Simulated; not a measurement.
Consider GePt₃.

Input file:

```
crystal:
  lattice:
    - [3.9965819026, -3.7817554952, -0.0142237996]
    - [4.2390214818, 4.0276741337, 0.1927492158]
    - [-4.0157772597, -0.0172731777, 3.8148255296]
  atoms:
    - { symbol: Ge, position: [0.2715150357, 0.271779246, 0.498532074] }
    - { symbol: Ge, position: [0.7235692653, 0.7253896857, 0.4984093689] }
    - { symbol: Pt, position: [0.2657346562, 0.7293667973, 0.4998230152] }
    - { symbol: Pt, position: [0.7342919134, 0.2733434823, 0.5106652933] }
    - { symbol: Pt, position: [0.7258939804, 0.7218547615, 0.0483956508] }
    - { symbol: Pt, position: [0.2824535808, 0.2865595186, 0.9547726552] }
    - { symbol: Pt, position: [0.8002481897, 0.1945279112, -0.0064705628] }
    - { symbol: Pt, position: [0.1962933784, 0.7971785973, -0.0041274946] }
basis:
  ecutwfc: 420
kpoints:
  mp_grid: { grid: [8, 8, 8] }
hamiltonian:
  xc: pbe
scf:
  occupations: { method: gaussian, width: 0.15 }
output:
  forces: true
  stress: true
  eigenvalues: true
  write_density: true
  write_potential: true
  elf: true
  volumetric_format: npy
```

Run with:

```sh
dft run input.yaml --threads 2 --pin off --max-ram 5120MiB --backend cpu --events-out ev --progress --plain --runs-dir out
```

Below, planes, directions and counts refer to the conventional cell (a = 5.37 Å, b = 5.50 Å, c = 5.67 Å, α = 62.67°, β = 89.98°, γ = 61.22°).

Space group P1; a structure from a database of computed crystals, not necessarily the ambient phase; changed on purpose from its base cell (all atoms moved at random, sigma 0.02 A a component, cell strained at random, sigma 0.03); not relaxed (largest force 0.8 eV/Å); computed pressure about 3 GPa in this cell.

Level of theory: DFT PBE, scalar-relativistic, plane waves, PAW.

> What can the converged valence pseudo-density and electron localisation function tell about the bonding?

Ge–Pt (2.49 Å): the density is about 0.54 e/Å³ at the midpoint; the ELF is about 0.45 at the midpoint.

> Does the calculation make it a metal, or give it a gap?

It has no gap at the Fermi level in this calculation.

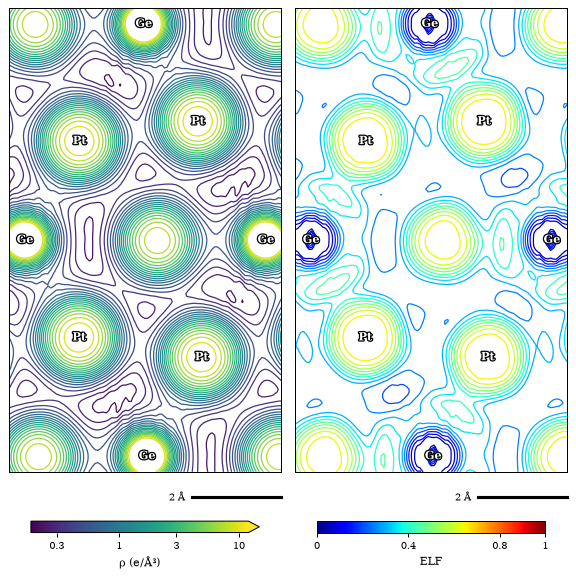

Computed valence pseudo-density and electron localisation function on the (001) plane of the conventional cell, in this order. Atoms just off the plane (Pt, 0.3 Å away) can leave unmarked features too.

Time and hardware: the PBE single point behind this (8 atoms in its input) took 1.7 min of wall time on 2 threads of Intel Xeon Platinum 8488C (Sapphire Rapids), with a peak memory of 1.8 GiB. The host was shared with other jobs. The program was a development build.
